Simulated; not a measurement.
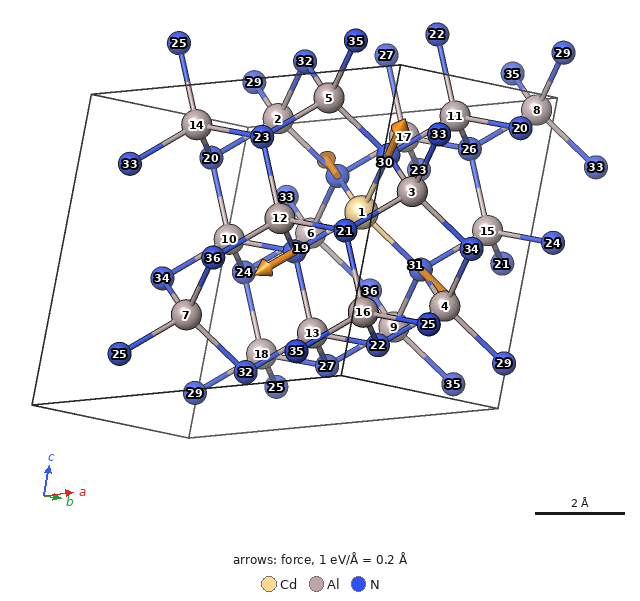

Starting geometry of a defect cell of composition Al$_{17}$CdN$_{18}$ with the computed forces as orange arrows. The picture is a ball-and-stick view of the cell of the calculation (origin shifted), seen from a free direction.

Computed with DFT PBE, scalar-relativistic, plane waves, PAW. (plane-wave cutoff 420 eV; k-point mesh 2 × 2 × 2; occupations gaussian; smearing width 0.02 eV; mesh shifted by (0.5, 0.5, 0.5); collinear spin; atoms relaxed in a fixed cell; force threshold 0.03 eV/Å; at most 40 steps)

Is this structure relaxed? If not, where do the atoms go?

Answer. It isn't relaxed: the largest force vector, on N atoms, is 6.19 eV/Å. The atoms end up moving mostly along the starting forces (cosine between the two patterns 0.95). An N atom moves most: 0.29 Å along [−1 −1 −1]. Largest moves by element: N 0.29 Å, Al 0.05 Å, Cd 0.03 Å. The cell doesn't change. Some distances before and after: Cd–N 1.915 → 2.178 Å, Cd–N 1.902 → 2.156 Å, Al–N 1.902 → 1.854 Å, Al–N 1.915 → 1.870 Å. Bond angles that change, for instance: N–Al–N 108.2° → 100.5°, Cd–N–Al 110.7° → 103.3°, Cd–N–Al 108.2° → 100.8°. Over 4 geometry steps the energy falls by 2.668 eV per cell of the calculation. The largest force component goes from 5.9 to 0.026 eV/Å.

Limits of the set-up: the k-point mesh may be coarse for a cell with partly filled bands; the periodic images lie only 7.4 Å apart, so the values are limited by the cell's size.

Cost: the PBE relaxation behind this (36 atoms in its input) took 32 s (wall time) on 8 threads of Arm Neoverse V1, with a peak memory of 1.2 GiB. The command was `dft run input.yaml --threads 8 --pin off --max-ram 16384MiB --backend cpu --events-out ev --progress --plain --runs-dir out`. The host was shared, and the program was a development build.
